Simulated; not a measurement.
## C: a changed input and its effect

System: C (P6₃/mmc, 8 atoms in the cell).
Method of the first run: Kohn-Sham DFT of a periodic cell, PBE, PseudoDojo stringent, no spin polarisation.

The structure derives from an entry of the Crystallography Open Database. Text and figures count atoms from 1; the logs count them from 0 in places.

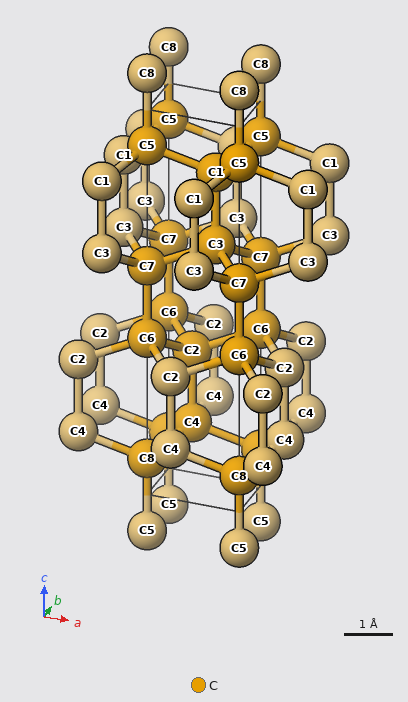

Fig. 1: The structure (ball-and-stick view of the cell of the calculation, seen slightly off an axis; neighbours outside the cell are drawn fainter; atoms are numbered from 1 in the order of the input).

Input, the first run:
```yaml
crystal:
  lattice:
    - [2.5221, 0.0, 0.0]
    - [-1.26105, 2.1842026709, 0.0]
    - [0.0, 0.0, 8.2371]
  atoms:
    - { symbol: C, position: [0.6666666667, 0.3333333333, 0.84375] }
    - { symbol: C, position: [0.3333333333, 0.6666666667, 0.34375] }
    - { symbol: C, position: [0.6666666667, 0.3333333333, 0.65625] }
    - { symbol: C, position: [0.3333333333, 0.6666666667, 0.15625] }
    - { symbol: C, position: [0.0, 0.0, 0.90625] }
    - { symbol: C, position: [0.0, 0.0, 0.40625] }
    - { symbol: C, position: [0.0, 0.0, 0.59375] }
    - { symbol: C, position: [0.0, 0.0, 0.09375] }
hamiltonian:
  xc: pbe
  pseudopotentials: { kind: nc, accuracy: stringent }
kpoints:
  mp_grid: { grid: [12, 12, 4] }
scf:
  occupations: { method: fermi_dirac, width: 0.05 }
output:
  forces: true
  stress: true
  eigenvalues: true
```

Command:
```bash
dft run input.yaml --threads 2 --pin off --max-ram 5120MiB --backend cpu --events-out ev --progress --plain --runs-dir out
```

Hardware: 2 threads of Intel Xeon @ 2.50GHz (Skylake/Cascade Lake), 16 GiB of memory available, shared host.

Output, shortened to warnings, some set-up lines, iterations and results (the first run):
```
Warning: The stringent table, which hamiltonian.pseudopotentials names, holds the potential of the library's standard table for C (one content_sha256, or a second file that the publisher made of the same generator input, which states another). The run takes no other species from the library, so that hamiltonian.pseudopotentials.accuracy: standard would change no potential of it. The deck needs no …
Basis set: ecut = 1115.666836 eV, 3825 PW (Γ), exchange–correlation on 60×60×180 points (8 copies of the dense FFT grid, shifted against one another)
Symmetry: 24 space group operations
k-points: 57 of 576
Initial density: superposition of atomic densities (chi_scale 0.1, normalization cell)
[...]
SCF iter   1: F=—  HF=-1312.533869 eV  |F-HF|=—  |Δ(HF+E_count)|=         —  Δρ=1.40e-1  dr2=6.36e0  ethr=3.10e-3  ⟨swp⟩=6.2  Hψ=7289  notcnv=0  defer=4
SCF iter   2: F=—  HF=-1310.397190 eV  |F-HF|=—  |Δ(HF+E_count)|=    2.14e0  Δρ=5.54e-2  dr2=8.88e-1  ethr=3.10e-3  ⟨swp⟩=3.0  Hψ=3382  notcnv=0  defer=131
SCF iter   3: F=—  HF=-1310.147583 eV  |F-HF|=—  |Δ(HF+E_count)|=   2.50e-1  Δρ=5.97e-3  dr2=5.55e-3  ethr=2.78e-3  ⟨swp⟩=3.9  Hψ=2734  notcnv=0  defer=74
SCF iter   4: F=—  HF=-1310.149791 eV  |F-HF|=—  |Δ(HF+E_count)|=   2.21e-3  Δρ=2.06e-3  dr2=2.95e-3  ethr=1.74e-5  ⟨swp⟩=2.5  Hψ=2565  notcnv=0  defer=74
SCF iter   5: F=—  HF=-1310.148932 eV  |F-HF|=—  |Δ(HF+E_count)|=   8.59e-4  Δρ=3.04e-4  dr2=1.36e-5  ethr=9.22e-6  ⟨swp⟩=2.2  Hψ=1976  notcnv=0  defer=74
SCF iter   6: F=—  HF=-1310.148967 eV  |F-HF|=—  |Δ(HF+E_count)|=   3.50e-5  Δρ=8.67e-5  dr2=1.02e-6  ethr=4.26e-8  ⟨swp⟩=2.0  Hψ=2210  notcnv=0  defer=74
SCF iter   7: F=-1310.148969 eV  HF=-1310.148969 eV  |F-HF|=4.68e-8  |Δ(HF+E_count)|=   1.96e-6  Δρ=1.27e-5  dr2=6.87e-8  ethr=3.13e-10  ⟨swp⟩=12.7  Hψ=7907  notcnv=0
SCF 1 converged in 7 iterations: F = -1310.148969 eV  dr2 = 6.87e-8
SCF converged after 7 iterations
Free energy (F): -1310.148969 eV
Harris-Foulkes:  -1310.148969 eV  (|F-HF|=4.68e-8)
Internal energy: -1310.148969 eV  (E = F + TS)
E sigma→0 (E₀):  -1310.148969 eV
Fermi energy:    15.692637 eV
--- Per-component energies (eV) ---
  E_band       = 139.954390
  E_kinetic    = 922.281837
  E_local      = -413.693835  (includes V_loc(G=0)·N_el)
  E_nonlocal   = -61.572077
  E_hartree    = 106.063584
  E_xc         = -472.418103
  E_vxc        = -519.188417  (∫ρ·V_xc dr)
  E_ewald      = -1390.810376
  E_smearing   = -0.000000  (= −TS)
  E_closure    = -0.000000  (closes the sum)
  Σ components = -1310.148969   (vs F -1310.148969, Δ=0.00e0)
--- Forces (eV/Å), atoms counted from 1 ---
  atom   1  C     -0.00000000    -0.00000000     0.31735192
  atom   2  C     -0.00000000     0.00000000     0.31735192
  atom   3  C     -0.00000000    -0.00000000    -0.31735192
  atom   4  C     -0.00000000     0.00000000    -0.31735192
  atom   5  C     -0.00000000     0.00000000     0.32916216
  atom   6  C      0.00000000    -0.00000000     0.32916216
  atom   7  C     -0.00000000     0.00000000    -0.32916216
  atom   8  C      0.00000000    -0.00000000    -0.32916216
  max |Σ_I F_I| component: 9.25e-17 eV/Å
--- Stress (GPa, compression-positive) ---
       -1.473384       0.000000       0.000000
        0.000000      -1.473384       0.000000
        0.000000       0.000000      10.819834
  P = ⅓ Tr σ = 2.6244 GPa (26.244 kbar)
```

For the second run the input was changed thus:
```diff
-  pseudopotentials: { kind: nc, accuracy: stringent }
+  pseudopotentials: { kind: paw, level: accurate }
```

What does this change do to the results?

The total energies belong to different models, so their difference says nothing on which is more stable or more accurate. The gap on the mesh goes from 4.47 to 4.42 eV. The pressure goes from 2.62 to 2.26 GPa. The number of SCF iterations is the same. The plane waves at Γ go from 3825 to 2323. On the same kind of shared host the second run took about 1.5 times as long.

Output, shortened to warnings, some set-up lines, iterations and results (the second run):
```
Basis set: ecut = 800 eV, 2323 PW (Γ), exchange–correlation on 48×48×160 points (8 copies of the dense FFT grid, shifted against one another)
Symmetry: 24 space group operations
k-points: 57 of 576
Initial density: superposition of atomic densities (chi_scale 0.1, normalization cell)
[...]
SCF iter   1: F=—  HF=-2008.791030 eV  |F-HF|=—  |Δ(HF+E_count)|=         —  Δρ=1.40e-1  dr2=6.40e0  ethr=3.10e-3  ⟨swp⟩=6.5  Hψ=7017  notcnv=0  defer=5
SCF iter   2: F=—  HF=-2006.630401 eV  |F-HF|=—  |Δ(HF+E_count)|=    2.16e0  Δρ=5.52e-2  dr2=8.80e-1  ethr=3.10e-3  ⟨swp⟩=3.0  Hψ=3380  notcnv=0  defer=131
SCF iter   3: F=—  HF=-2006.386773 eV  |F-HF|=—  |Δ(HF+E_count)|=   2.44e-1  Δρ=6.06e-3  dr2=5.85e-3  ethr=2.75e-3  ⟨swp⟩=3.4  Hψ=2530  notcnv=0  defer=131
SCF iter   4: F=—  HF=-2006.389012 eV  |F-HF|=—  |Δ(HF+E_count)|=   2.24e-3  Δρ=2.22e-3  dr2=3.51e-3  ethr=1.83e-5  ⟨swp⟩=2.1  Hψ=2348  notcnv=0  defer=74
SCF iter   5: F=—  HF=-2006.388002 eV  |F-HF|=—  |Δ(HF+E_count)|=   1.01e-3  Δρ=2.97e-4  dr2=1.28e-5  ethr=1.10e-5  ⟨swp⟩=2.1  Hψ=1884  notcnv=0  defer=74
SCF iter   6: F=—  HF=-2006.388007 eV  |F-HF|=—  |Δ(HF+E_count)|=   4.87e-6  Δρ=8.51e-5  dr2=1.04e-6  ethr=4.00e-8  ⟨swp⟩=2.0  Hψ=2209  notcnv=0  defer=74
SCF iter   7: F=-2006.388008 eV  HF=-2006.388008 eV  |F-HF|=4.17e-8  |Δ(HF+E_count)|=   1.95e-6  Δρ=1.20e-5  dr2=5.98e-8  ethr=3.13e-10  ⟨swp⟩=11.7  Hψ=7441  notcnv=0
SCF 1 converged in 7 iterations: F = -2006.388008 eV  dr2 = 5.98e-8
SCF converged after 7 iterations
Free energy (F): -2006.388008 eV
Harris-Foulkes:  -2006.388008 eV  (|F-HF|=4.17e-8)
Internal energy: -2006.388008 eV  (E = F + TS)
E sigma→0 (E₀):  -2006.388008 eV
Fermi energy:    15.654418 eV
--- Per-component energies (eV) ---
  E_band       = 139.992350
  E_kinetic    = 849.031935
  E_local      = -457.861861  (includes V_loc(G=0)·N_el)
  E_nonlocal   = 67.643223
  E_hartree    = 106.400666
  E_xc         = -390.241575
  E_vxc        = -495.757630  (∫ρ·V_xc dr)
  E_paw        = -790.547858  (= ΣΔE_a, less E_core_relax)
  E_vpaw       = -35.864331  (= ΣTr[D̂ρ^β], less what the cores' own moments, if any, meet on the grid)
  E_core_relax = -0.002203  (the energy of the cores' relaxation)
  E_aug_tail   = 0.000041  (compensation charges beyond the density's cutoff)
  E_ewald      = -1390.810376
  E_smearing   = -0.000000  (= −TS)
  E_closure    = -0.000000  (closes the sum)
  Σ components = -2006.388008   (vs F -2006.388008, Δ=0.00e0)
--- Forces (eV/Å), atoms counted from 1 ---
  atom   1  C      0.00000000    -0.00000000     0.31938192
  atom   2  C     -0.00000000     0.00000000     0.31938192
  atom   3  C     -0.00000000    -0.00000000    -0.31938192
  atom   4  C      0.00000000     0.00000000    -0.31938192
  atom   5  C      0.00000000     0.00000000     0.32812609
  atom   6  C      0.00000000    -0.00000000     0.32812609
  atom   7  C      0.00000000     0.00000000    -0.32812609
  atom   8  C      0.00000000    -0.00000000    -0.32812609
  max |Σ_I F_I| component: 1.48e-16 eV/Å
--- Stress (GPa, compression-positive) ---
       -1.839979       0.000000       0.000000
        0.000000      -1.839979       0.000000
        0.000000       0.000000      10.454698
  P = ⅓ Tr σ = 2.2582 GPa (22.582 kbar)
```

The two runs side by side:

| quantity | the first run | the second run |
| --- | --- | --- |
| outcome | converged | converged |
| free energy per atom (eV) | −163.7686 | −250.7985 |
| gap on the mesh (eV) | 4.47 | 4.42 |
| pressure (GPa) | 2.62 | 2.26 |
| largest force (eV/Å) | 0.329 | 0.328 |
| SCF iterations | 7 | 7 |
| irreducible k-points | 57 | 57 |
| plane waves at Γ | 3825 | 2323 |
| wall time (shared host) | 4.8 s | 7.4 s |
